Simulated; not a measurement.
**Geometry relaxation of AlP**

The run: geometry relaxation of AlP (F-43m, 2 atoms in the cell). Method and program: DFT PBEsol, scalar-relativistic, plane waves, PAW, no spin polarisation.

The structure derives from an entry of the Crystallography Open Database. It belongs to a series of runs on one base structure; here: cell and atoms relaxed tightly for response. Figures and captions count atoms from 1; the log counts them from 0 in places.

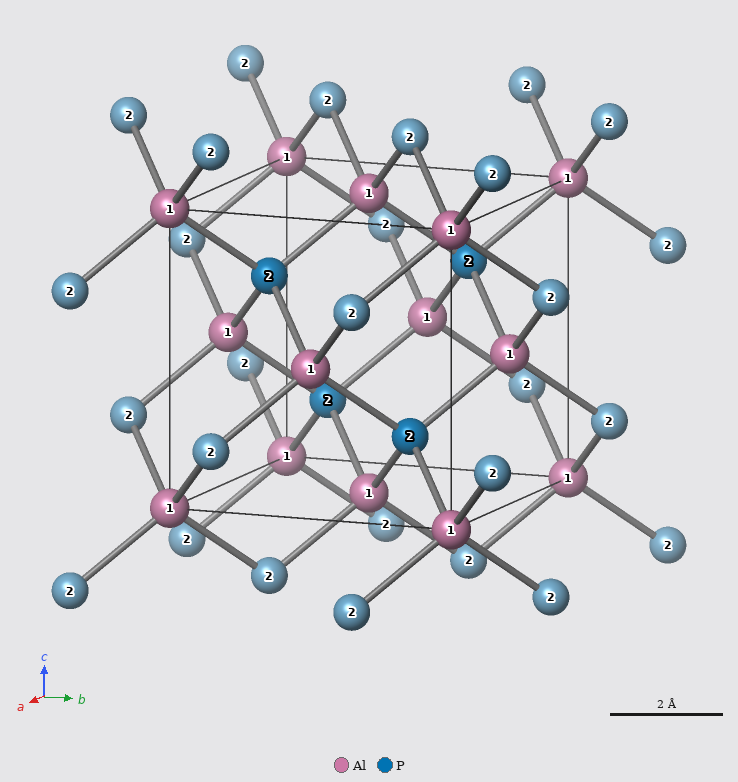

Figure 1. The input geometry (ball-and-stick view of the cell 4 times as large as that of the calculation, set on its symmetry axes, seen slightly off an axis; neighbours outside the cell are drawn fainter; atoms are numbered from 1 in the order of the input). Near neighbours in the crystal (not all of them lie inside the picture): Al has 4 P at 2.37 Å; P has 4 Al at 2.37 Å.

### Summary

```csv
quantity,value
outcome,converged
space group (tolerance 0.01 Å),F-43m (216)
electrons treated,8
free energy,−1265.7345 eV
Fermi energy,4.938 eV
gap on the k-point mesh,1.45 eV
pressure,0.01 GPa
final volume,40.92 Å³
largest force (length of the vector) at the end,under 0.001 eV/Å
final cell,"a = 3.868 Å, b = 3.868 Å, c = 3.868 Å, α = 60.00°, β = 60.00°, γ = 60.00°"
hardware,"1 thread of Intel Xeon @ 2.50GHz (Skylake/Cascade Lake), 189 GiB of memory available, shared host"
wall time,9.2 s
peak memory,0.32 GiB
```

### The input
```yaml
crystal:
  lattice:
    - [0.0, 2.7351727429, 2.7351727429]
    - [2.7351727429, 0.0, 2.7351727429]
    - [2.7351727429, 2.7351727429, 0.0]
  atoms:
    - { symbol: Al, position: [0.0, 0.0, 0.0] }
    - { symbol: P, position: [0.75, 0.75, 0.75] }
basis:
  ecutwfc: 420
kpoints:
  mp_grid: { grid: [8, 8, 8] }
hamiltonian:
  xc: pbesol
scf:
  occupations: { method: fixed }
output:
  forces: true
  stress: true
  eigenvalues: true
  write_density: true
  write_potential: true
  elf: true
  volumetric_format: npy
relax:
  adjacent_minimum: "off"
  f_tol: 0.001
  max_steps: 60
  cell: { stress_tol: 0.01 }
```

Launch command:
```bash
dft run input.yaml --threads 1 --pin off --max-ram 3072MiB --backend cpu --events-out ev --progress --plain --runs-dir out
```

### What the program printed
```
Engine: dft, x86_64-unknown-linux-gnu
Pseudopotentials: kind: paw
Pseudopotential: Al, paw, valence charge 3, recommended cutoff 420 eV (normal), Al.paw
Pseudopotential: P, paw, valence charge 5, recommended cutoff 420 eV (normal), P.paw
Functional definition: PBEsol
  exchange = pbesol_x
  correlation = pbesol_c
Crystal: 2 atoms, lattice volume = 40.925 Å³
Basis set: ecut = 420 eV, 821 PW (Γ), exchange–correlation on 54×54×54 points (8 copies of the dense FFT grid, shifted against one another)
Bands: 8, of which v1, the nominal top of the filled ones, is band 4 counted from 1 (3 counted from 0)
Symmetry: 24 space group operations
Space group: F-43m (ITA 216), of the structure as read, at distance tolerance 3.4e-5 Å
k-points: 29 of 512 (time reversal used)
Non-local potential: Al, projectors of the file, l = 0: 2, l = 1: 2, l = 2: 1
Non-local potential: P, projectors of the file, l = 0: 2, l = 1: 2, l = 2: 2
PAW form: soft (Blöchl's): semilocal exchange-correlation on the pseudo side does not see the compensation charge
PAW frozen core: Al, regenerated for the run's functional, and the local potential with it (the file was generated under x = pbe(κ = 0.804, μ = 0.2195149727645171), c = pbe(β = 0.06672455060314922))
PAW frozen core: P, regenerated for the run's functional, and the local potential with it (the file was generated under x = pbe(κ = 0.804, μ = 0.2195149727645171), c = pbe(β = 0.06672455060314922))
PAW one-centre angular grid: Al, 110 points (default); XC on 64 Gauss nodes
PAW one-centre angular grid: P, 110 points (default); XC on 64 Gauss nodes
Initial density: superposition of atomic densities (neutral atoms: chi_scale 0, normalization atom), corrected by the library's trained network
Initial wavefunctions: pseudopotential atomic-orbital guess
Functional: x = pbesol(κ = 0.804, μ = 0.12345679012345678), c = pbesol(β = 0.046)
SCF iter   1: F=—  HF=-1265.737098 eV  |F-HF|=—  |Δ(HF+E_count)|=         —  Δρ=3.58e-3  dr2=9.39e-3  ethr=1.77e-3  ⟨swp⟩=5.3  Hψ=1695  notcnv=0  defer=51
preconditioner: auto → none  [insulator: Δε(μ)=1.394 eV  Ē_g=9.865 eV  n_scr=8 (ndim 8)  ℏωp=16.4 eV  f_vac=0.000  ε∞_Penn≈3.8]
SCF iter   2: F=—  HF=-1265.734460 eV  |F-HF|=—  |Δ(HF+E_count)|=   2.64e-3  Δρ=1.05e-3  dr2=4.61e-4  ethr=1.17e-4  ⟨swp⟩=2.9  Hψ=612  notcnv=0  defer=52
SCF iter   3: F=—  HF=-1265.734471 eV  |F-HF|=—  |Δ(HF+E_count)|=   1.06e-5  Δρ=3.97e-4  dr2=6.06e-5  ethr=5.76e-6  ⟨swp⟩=2.5  Hψ=346  notcnv=0  defer=54
SCF iter   4: F=—  HF=-1265.734473 eV  |F-HF|=—  |Δ(HF+E_count)|=   2.20e-6  Δρ=5.40e-5  dr2=7.05e-7  ethr=7.57e-7  ⟨swp⟩=2.0  Hψ=322  notcnv=0  defer=49
iter 5 did not close the SCF: its close was put off for the readings that it lacked (scf_convergence_deferred on its scf_iter line)
SCF iter   5: F=-1265.734473 eV  HF=-1265.734473 eV  |F-HF|=3.43e-9  |Δ(HF+E_count)|=   5.08e-7  Δρ=4.31e-6  dr2=4.16e-9  ethr=8.81e-9  ⟨swp⟩=2.5  Hψ=335  notcnv=0  defer=49
SCF iter   6: F=-1265.734473 eV  HF=-1265.734473 eV  |F-HF|=6.82e-13  |Δ(HF+E_count)|=   5.66e-9  Δρ=3.67e-7  dr2=3.59e-11  ethr=5.20e-11  ⟨swp⟩=11.0  Hψ=2257  notcnv=0
SCF 1 converged in 6 iterations: F = -1265.734473 eV  dr2 = 3.59e-11
  Residual-converged pass: ⟨swp⟩=1.0  Hψ=350  notcnv=0  max |occ|·‖R‖ = 6.9e-9 eV (tolerance 1.0e-8 eV)  dr2=3.59e-11  dr2_onsite=6.23e-12  max |Δocc| = 0.0e0
  greatest PAW one-centre occupation: 0.778 electrons in one spin orbital (limit 2), on the P atom at site 1 (counted from 0), in its partial waves of l = 0
relax step   1: F+E_penalty+E_count = -1265.73447346 eV  Δ(F+E_penalty+E_count) = +0.000e0 eV  max|allowed force component| = 1.758e-16 eV/Å  Δτ_max = 0.0000 Å  P = +0.008 GPa  Ω = 40.925 Å³  (6 SCF iters, dr2 threshold 1.00e-7 eV, accepted)
Initial density: handed on by an earlier stage of this run
Initial wavefunctions: pseudopotential atomic-orbital guess (no wavefunctions were taken with the density)
iter 1 solved again at ethr=1.24e-7 eV; its pass at ethr=3.10e-3 eV (dr2=9.93e-6 eV) is discarded
SCF iter   1: F=—  HF=-1265.734485 eV  |F-HF|=—  |Δ(HF+E_count)|=         —  Δρ=1.03e-6  dr2=2.21e-10  ethr=1.24e-7  ⟨swp⟩=3.1  Hψ=2434  notcnv=0  defer=56
eigensolver tolerance schedule: the retry pair's looser diagonalisation over-reported the residual by 44892.00 of it (diagonalisation noise at an unbounded share of the residual, at the tolerance the schedule requests for it); recorded, not acted on — ethr = c·dr2/N_el stays at c = 1.0e-1
preconditioner: auto → none  [insulator: Δε(μ)=1.452 eV  Ē_g=9.889 eV  n_scr=8 (ndim 8)  ℏωp=16.4 eV  f_vac=0.000  ε∞_Penn≈3.8]
SCF iter   2: F=—  HF=-1265.734473 eV  |F-HF|=—  |Δ(HF+E_count)|=   1.12e-5  Δρ=5.82e-7  dr2=1.45e-10  ethr=2.76e-12  ⟨swp⟩=4.2  Hψ=535  notcnv=0  defer=51
SCF iter   3: F=—  HF=-1265.734473 eV  |F-HF|=—  |Δ(HF+E_count)|=  2.61e-11  Δρ=3.43e-7  dr2=3.89e-11  ethr=1.82e-12  ⟨swp⟩=1.1  Hψ=237  notcnv=0  defer=51
SCF iter   4: F=—  HF=-1265.734473 eV  |F-HF|=—  |Δ(HF+E_count)|=  2.27e-12  Δρ=6.02e-8  dr2=9.65e-13  ethr=4.86e-13 (applied; sched 1.00e-12)  ⟨swp⟩=2.1  Hψ=348  notcnv=0  defer=51
SCF iter   5: F=-1265.734473 eV  HF=-1265.734473 eV  |F-HF|=0.00e0  |Δ(HF+E_count)|=  2.27e-13  Δρ=8.57e-9  dr2=2.25e-14  ethr=1.00e-12  ⟨swp⟩=9.5  Hψ=1720  notcnv=0
SCF 2 converged in 5 iterations: F = -1265.734473 eV  dr2 = 2.25e-14
relax step   2: F+E_penalty+E_count = -1265.73447346 eV  Δ(F+E_penalty+E_count) = -3.183e-12 eV  max|allowed force component| = 1.665e-16 eV/Å  Δτ_max = 0.0000 Å  P = +0.008 GPa  Ω = 40.925 Å³  stress off target by 8.15e-3 GPa  SCF on the basis re-selected at this cell (its energy is not comparable with the rows above)  (5 SCF iters)
```

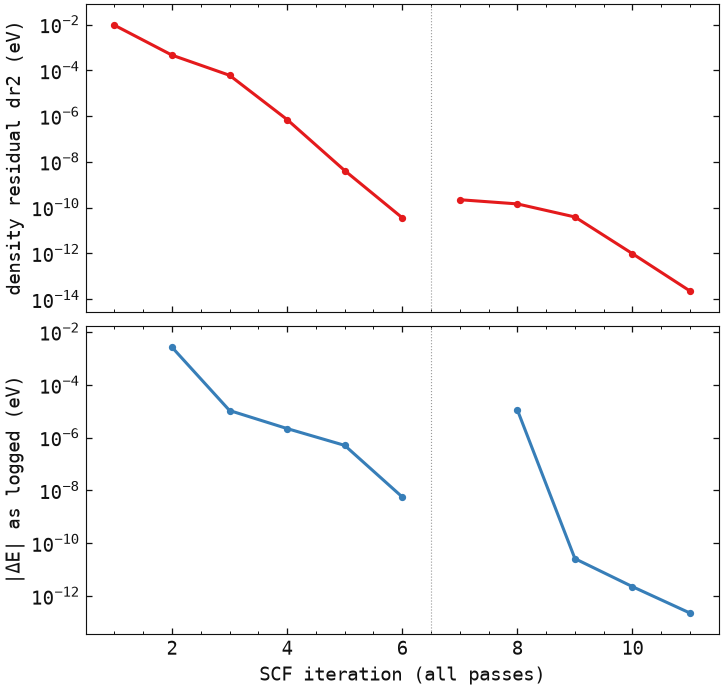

Figure 2. Convergence of the self-consistent field: density residual dr2 and size of the energy change against the SCF iteration. The dotted lines part the SCF passes of the relaxation: geometry steps, rejected trials and re-solves on a re-selected basis. The passes take 6 and 5 iterations.

```
basis re-selected at this cell: Δ(F+E_penalty+E_count) = -3.183e-12 eV, ΔP = -0.000 GPa vs the last step (what re-selecting the basis moved, of the pressure what is left beyond the Pulay correction that the steps carried, after the strain that the cell walked since its last selection, with what the two solves' SCF thresholds leave and, on support functions, any second-order correction that the steps lacked; it is no measure of the basis error at this ecutwfc). This SCF's stress stands 8.15e-3 GPa from its target on what of the cell is left free (relax.cell.stress_tol is 1.00e-2 GPa) and its largest allowed force component is 1.67e-16 eV/Å (relax.f_tol is 1.00e-3 eV/Å): within both
SCF converged after 5 iterations
Free energy (F): -1265.734473 eV
Harris-Foulkes:  -1265.734473 eV  (|F-HF|=0.00e0)
Internal energy: -1265.734473 eV  (E = F + TS)
E sigma→0 (E₀):  -1265.734473 eV
Fermi energy:    4.937630 eV
--- Per-component energies (eV) ---
  E_band       = 3.909510
  E_kinetic    = 93.502182
  E_local      = -82.476877  (includes V_loc(G=0)·N_el)
  E_nonlocal   = 44.858251
  E_hartree    = 24.694053
  E_xc         = -100.476928
  E_vxc        = -89.932225  (∫ρ·V_xc dr)
  E_paw        = -1009.066992  (= ΣΔE_a)
  E_vpaw       = -11.429927  (= ΣTr[D̂ρ^β])
  E_aug_tail   = 0.000001  (compensation charges beyond the density's cutoff)
  E_ewald      = -236.833398
  E_core_change = 0.065235  (= ΣΔE_core)
  E_smearing   = -0.000000  (= −TS)
  E_closure    = 0.000000  (closes the sum)
  Σ components = -1265.734473   (vs F -1265.734473, Δ=0.00e0)
--- Forces (eV/Å), atoms counted from 1 ---
  atom   1  Al    -0.00000000     0.00000000     0.00000000
  atom   2  P      0.00000000     0.00000000     0.00000000
  max |Σ_I F_I| component: 7.40e-17 eV/Å
--- Stress (GPa, compression-positive) ---
        0.008155      -0.000000      -0.000000
        0.000000       0.008155       0.000000
       -0.000000       0.000000       0.008155
  P = ⅓ Tr σ = 0.0082 GPa (0.082 kbar)
--- Band table (eV; the first three rows and the last of 29) ---
  k-point 0: bands = ["-6.5519", "4.9376", "4.9376", "4.9376", "8.0871", "9.4339", "9.4339", "9.4339"]
  k-point 1: bands = ["-6.3796", "3.6985", "4.7889", "4.7889", "8.5303", "9.7164", "9.7164", "9.9323"]
  k-point 2: bands = ["-5.8944", "1.7435", "4.4945", "4.4945", "8.1582", "10.0157", "10.0157", "11.7371"]
  k-point 28: bands = ["-4.1571", "0.0159", "1.7394", "2.0973", "9.1507", "10.8080", "10.9638", "11.2079"]
--- Relaxed structure (1 steps of the walk, 1 accepted, 1 SCFs on fresh bases) ---
  F+E_penalty+E_count = -1265.73447346 eV   max|allowed force component| = 1.665e-16 eV/Å   (the final SCF, on the basis selected at the relaxed cell)
  cell:  # Å, volume = 40.9246 Å³
    - [0.0, 2.7351727429, 2.7351727429]
    - [2.7351727429, 0.0, 2.7351727429]
    - [2.7351727429, 2.7351727429, 0.0]
  atoms:
    - { symbol: Al, position: [0.0, 0.0, 0.0] }
    - { symbol: P, position: [0.75, 0.75, 0.75] }
```

### Trajectory as extended XYZ (Å, eV, eV/Å), 2 frames, from step=1 to step=2
```
2
Lattice="0.0000 2.7352 2.7352 2.7352 0.0000 2.7352 2.7352 2.7352 0.0000" Properties=species:S:1:pos:R:3:forces:R:3 step=1 energy=-1265.73447 pressure_GPa=0.01
Al    0.0000    0.0000    0.0000    0.0000   0.0000   0.0000
P     4.1028    4.1028    4.1028    0.0000   0.0000   0.0000
2
Lattice="0.0000 2.7352 2.7352 2.7352 0.0000 2.7352 2.7352 2.7352 0.0000" Properties=species:S:1:pos:R:3:forces:R:3 step=2 energy=-1265.73447 pressure_GPa=0.01
Al    0.0000    0.0000    0.0000    0.0000   0.0000   0.0000
P     4.1028    4.1028    4.1028    0.0000   0.0000   0.0000
```

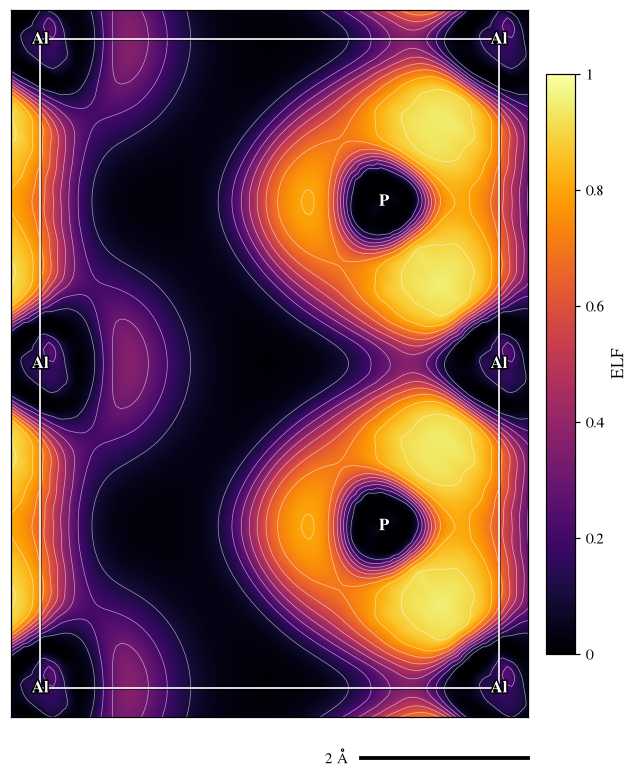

Figure 3. ELF on the (011) plane of the conventional cell. The plane passes through Al and P nuclei. Al–P (2.37 Å): the ELF peaks at about 0.95 between the atoms (a covalent bond). The plotted fields are those of the smooth pseudo-waves, so they aren't physical inside the PAW spheres.

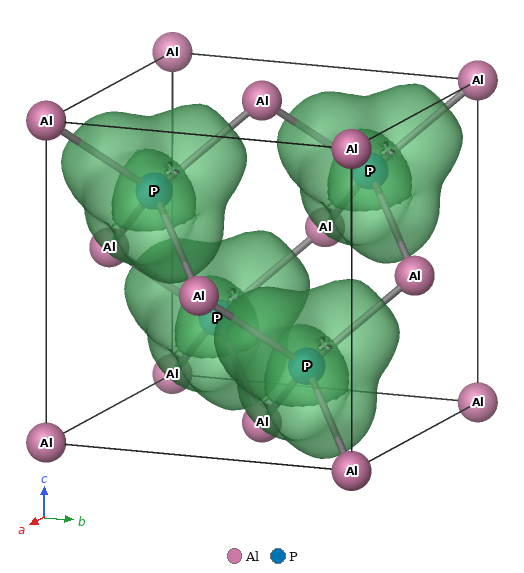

Figure 4. Isosurface of the ELF at 0.7 (green), seen slightly off an axis. Only the valence region is drawn (cores and ρ < 0.01 e/Å³ removed). Sticks mark near contacts. The outline is the cell set on symmetry axes. Values along some short contacts: Al–P (2.37 Å): the ELF peaks at about 0.95 between the atoms (a shared electron pair).
